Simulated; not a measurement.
The input:

```yaml
crystal:
  lattice:
    - [3.18, 0.0, 0.0]
    - [-1.59, 2.753960784, 0.0]
    - [0.0, 0.0, 5.166]
  atoms:
    - { symbol: Ga, position: [0.6666666667, 0.3333333333, 0.5] }
    - { symbol: Ga, position: [0.3333333333, 0.6666666667, 0.0] }
    - { symbol: "N", position: [0.6666666667, 0.3333333333, 0.875] }
    - { symbol: "N", position: [0.3333333333, 0.6666666667, 0.375] }
kpoints:
  mp_grid: { grid: [10, 10, 5] }
  band_path:
    path:
      - [0.0, 0.0, 0.0]
      - [0.5, 0.0, 0.0]
      - [0.3333333333, 0.3333333333, 0.0]
      - [0.0, 0.0, 0.0]
      - [0.0, 0.0, 0.5]
      - [0.5, 0.0, 0.5]
      - [0.3333333333, 0.3333333333, 0.5]
      - [0.0, 0.0, 0.5]
    npoints: 6
scf:
  occupations: { method: fermi_dirac, width: 0.05 }
hamiltonian:
  xc: r2scan
  pseudopotentials: { kind: all_electron, lapw: { basis_error: 0.002 } }
output:
  forces: true
  stress: true
  eigenvalues: true
```

System: wurtzite GaN, space group P6_3mc (No. 186), 4 atoms in the cell.

r2SCAN, all-electron LAPW, no spin polarisation, no spin-orbit coupling, 10×10×5 k mesh.

What will the band structure look like? The path is Γ–M–K–Γ–A–L–H–A.

The material is gapped. The gap along this path is 2.40 eV and direct: both edges lie at Γ. Two bands meet at the valence-band top at Γ: it is doubly degenerate (spin aside). The next level lies only 0.06 eV lower. The direct gaps are 5.37 eV at A, 6.90 eV at L and 2.40 eV at Γ.

LDA, GGA and most meta-GGA functionals understate gaps.

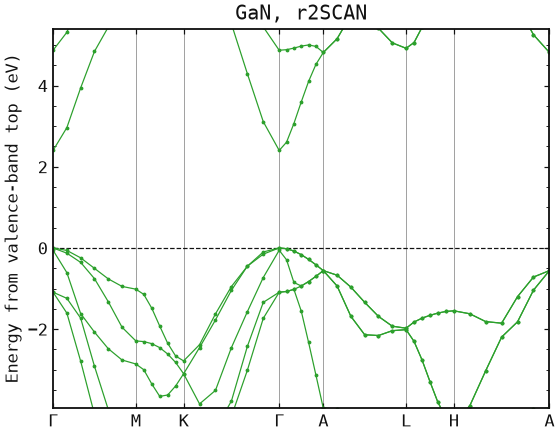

Band structure. Energies are counted from the top of the valence band. The path runs straight from each named point to the next. The path has few k points, so lines between them are rough.

Cost: a run of the r2SCAN band structure behind this (4 atoms in its input) needed 14 s of wall time on 2 threads of Intel Xeon 6975P-C (Granite Rapids), with a peak memory of 0.52 GiB. Launch command: `dft run input.yaml --threads 2 --pin off --max-ram 6144MiB --backend cpu --events-out ev --progress --plain --runs-dir out`. The host was shared with other jobs. The program was a development build.
